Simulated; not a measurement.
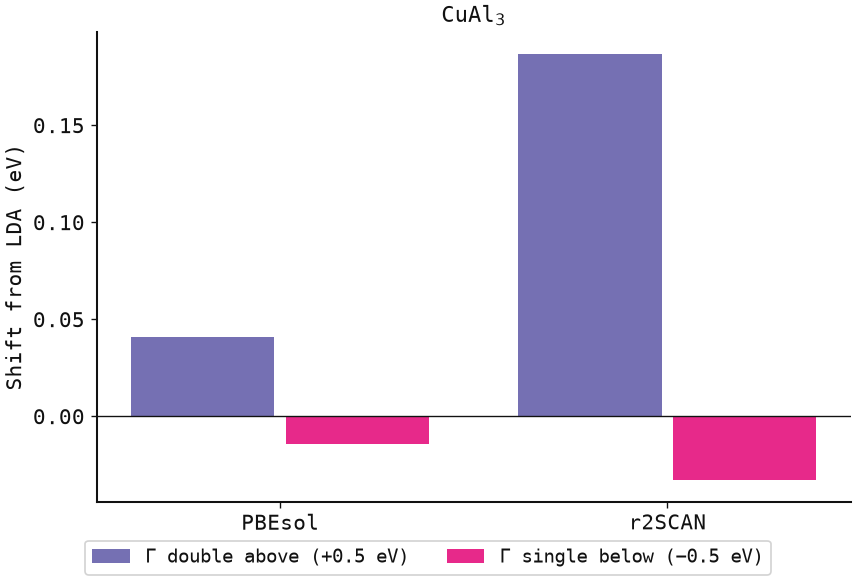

Levels near the Fermi level of CuAl₃, space group Pm-3m (No. 221), 4 atoms in the cell (cubic a = 3.924 Å), a metal, by three methods on one cell, as shifts from LDA. Each level is counted from the Fermi level of its run and named by k point, degeneracy (spin aside) and side; the legend gives its LDA energy. The cell is at −5 GPa in LDA.

Question: Which method departs most from LDA, and how?

Answer: r2SCAN: it moves Γ double above by +0.19 eV and Γ single below by −0.03 eV. At these levels the other method stays within 0.04 eV of LDA.

```
method  Γ double above (eV)  Γ single below (eV)
   LDA                 0.49                −0.48
PBEsol                 0.53                −0.49
r2SCAN                 0.68                −0.51
```

Settings. LDA: all-electron LAPW, 7×7×7 k mesh, Fermi-Dirac smearing of 0.05 eV. PBEsol: all-electron LAPW, 7×7×7 k mesh, Fermi-Dirac smearing of 0.05 eV. r2SCAN: all-electron LAPW, 7×7×7 k mesh, Fermi-Dirac smearing of 0.05 eV. No run carries moments or holds spin-orbit coupling.

The cell comes from a database of computed structures, and whether it is the stable form of this composition wasn't checked. The Fermi levels are those of this mesh and smearing.

Wall-clock times with 4 atoms in the input: LDA band structure, 4.2 s; PBEsol band structure, 4.3 s; r2SCAN band structure, 5.5 s. They ran on 2 threads of Intel Xeon Platinum 8559C (Emerald Rapids). The times give a sense of scale, and aren't a controlled comparison. The hosts were shared, and the program was a development build.
